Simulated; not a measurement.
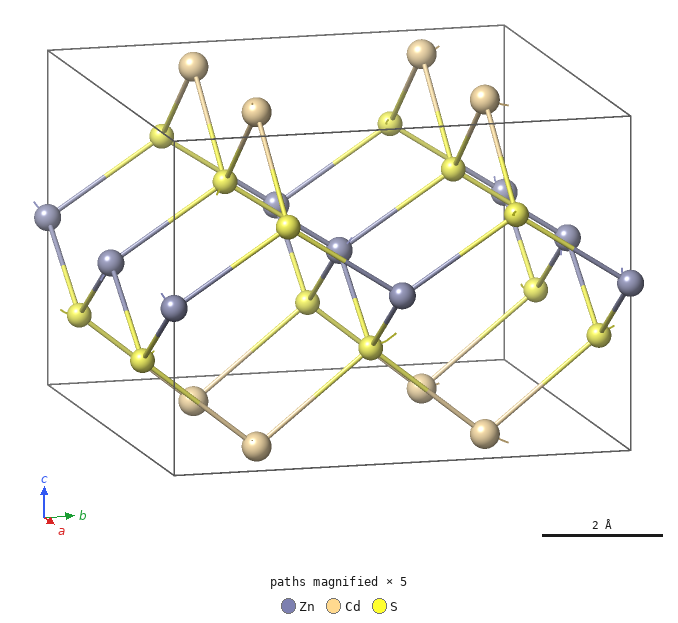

Molecular dynamics of a 16-atom cell of ZnCdS2 (built on the database structure type), 20 fs long. Lines trace each atom's path, in the colour of its element; spheres stand at the starting positions. The excursions are magnified 5 times. Seen slightly off an axis in the simulation cell.

The calculation used DFT, r2SCAN, plane waves, PAW. Settings: plane-wave cutoff 500 eV; k-point mesh 2 × 2 × 2; Fermi-Dirac smearing 0.026 eV; Langevin thermostat and barostat (NPT); set temperature 300 K; time step 1 fs.

Input
```yaml
crystal:
  lattice:
    - [7.9141757452, 0.0, 0.0]
    - [0.0, 7.9141757452, 0.0]
    - [0.0, 0.0, 5.7008858473]
  atoms:
    - { symbol: Zn, position: [0.0, 0.0, 0.5] }
    - { symbol: Cd, position: [0.25, 0.25, 0.0] }
    - { symbol: S, position: [0.25, 0.0, 0.275963294] }
    - { symbol: S, position: [0.0, 0.25, 0.724036706] }
    - { symbol: Zn, position: [0.0, 0.5, 0.5] }
    - { symbol: Cd, position: [0.25, 0.75, 0.0] }
    - { symbol: S, position: [0.25, 0.5, 0.275963294] }
    - { symbol: S, position: [0.0, 0.75, 0.724036706] }
    - { symbol: Zn, position: [0.5, 0.0, 0.5] }
    - { symbol: Cd, position: [0.75, 0.25, 0.0] }
    - { symbol: S, position: [0.75, 0.0, 0.275963294] }
    - { symbol: S, position: [0.5, 0.25, 0.724036706] }
    - { symbol: Zn, position: [0.5, 0.5, 0.5] }
    - { symbol: Cd, position: [0.75, 0.75, 0.0] }
    - { symbol: S, position: [0.75, 0.5, 0.275963294] }
    - { symbol: S, position: [0.5, 0.75, 0.724036706] }
kpoints:
  mp_grid: { grid: [2, 2, 2] }
hamiltonian:
  xc: r2scan
scf:
  occupations: { method: fermi_dirac, width: 0.026 }
md:
  ensemble: npt_langevin
  temperature: 300
  timestep: 1.0
  n_steps: 20
  initial_velocities: maxwell_boltzmann
  seed: 8038
```

Run as
```bash
dft run input.yaml --threads 4 --pin off --max-ram 4608MiB --backend cpu --events-out ev --progress --plain --runs-dir out
```

How do the atoms move?

Answer. Root-mean-square distances from the starting positions over the second half, with the common drift of all atoms taken out: S 0.06 Å, Zn 0.05 Å, Cd 0.04 Å. The run lasts only 20 fs, too short to tell vibration from diffusion. The mean temperature in the second half is 256 K (standard deviation 23 K). The potential energy still changes at the end, so equilibrium isn't shown. The potential energy in the second half lies on average 8.5 meV per atom above the first frame. The mean pressure there is 0.1 GPa. The volume ends +0.5 % from the start. The conserved quantity stays between −0.00044 and 0.0049 meV per atom of its start. A straight-line fit has a slope that amounts to +0.0052 meV per atom over 20 fs (under 0.1 % of the mean kinetic energy), and the ripple about it is under 0.1 % of the kinetic energy's fluctuation. With a drift under 2 % and a ripple under 7 %, the integration is accurate.

The run took 6.9 min on 4 threads of Arm Neoverse N1, with other jobs on the host, peak memory 2.1 GiB.
